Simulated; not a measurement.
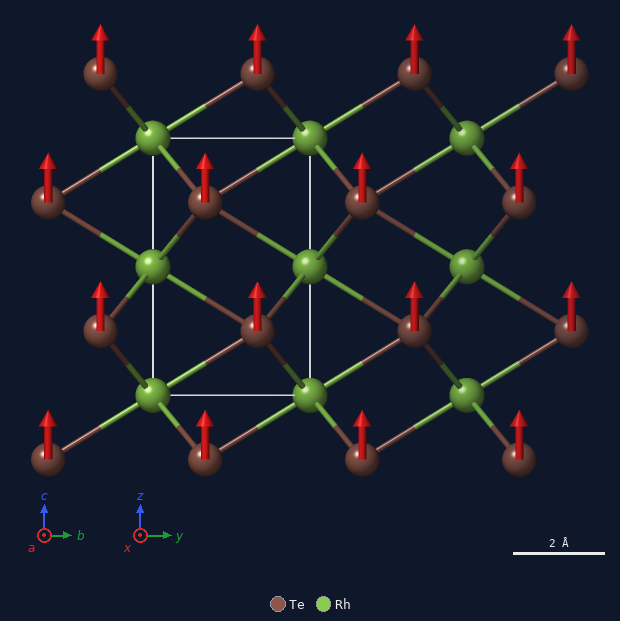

A crystal of TeRh (P6_3/mmc): the whole Te sublattice is shifted rigidly, along Cartesian [0 0 1], all else fixed. The picture shows the reference cell. The red arrows give the direction of positive displacement. A ball-and-stick model of the cell of the calculation, repeated 1 × 2 × 1 with one cell outlined, seen along the a axis.

Method: DFT PBEsol, scalar-relativistic, plane waves, PAW. Settings: plane-wave cutoff 420 eV; k-point mesh 12 × 12 × 8; occupations gaussian; smearing width 0.15 eV; no spin polarisation. Energies (free energies at the smearing named) are counted from the cell as listed in its source, which wasn't relaxed.

```
Te Rh
1.0
     3.99000    0.00000    0.00000
    -1.99500    3.45544    0.00000
     0.00000    0.00000    5.66000
Te Rh
2 2
Direct
  0.33333 0.66667 0.25000
  0.66667 0.33333 0.75000
  0.00000 0.00000 0.00000
  0.00000 0.00000 0.50000
```

Question: Predict the energy profile (the displacement: −0.200, −0.150, −0.100, −0.050, 0.000, 0.025, 0.050, 0.075, 0.100, 0.125, 0.150, 0.175, 0.200 Å).

Answer:
```
displacement (Å)  energy change (meV/cell)
          −0.200                     141.7
          −0.150                      79.1
          −0.100                      35.1
          −0.050                       8.8
           0.000                       0.0
           0.025                       2.2
           0.050                       8.8
           0.075                      19.8
           0.100                      35.1
           0.125                      54.9
           0.150                      79.1
           0.175                     108.0
           0.200                     141.7
```

Points that are alike by symmetry were computed once.

Of the computed points the lowest is at the displacement 0.00 Å, 0.0 meV/cell. At the ends of the scan the energy is 141.7 meV/cell (−0.20 Å) and 141.7 meV/cell (0.20 Å). A fit over the points gives a curvature at zero of about 7 eV/Å² per cell. The well is symmetric. At the highest point the shortest interatomic distance is 2.60 Å, against 2.70 Å in the reference. The distortion takes the space group from P6_3/mmc to P6_3mc.

Timing: 9 of the runs behind this (PBEsol single point; inputs of 4 atoms) needed 22 to 30 s of wall time each (median 27 s), on one thread of Arm Neoverse V1. Launch command: `dft run input.yaml --threads 1 --pin off --max-ram 2560MiB --backend cpu --events-out ev --progress --plain --runs-dir out`. The hosts were shared, so the times are rough. The program was a development build.
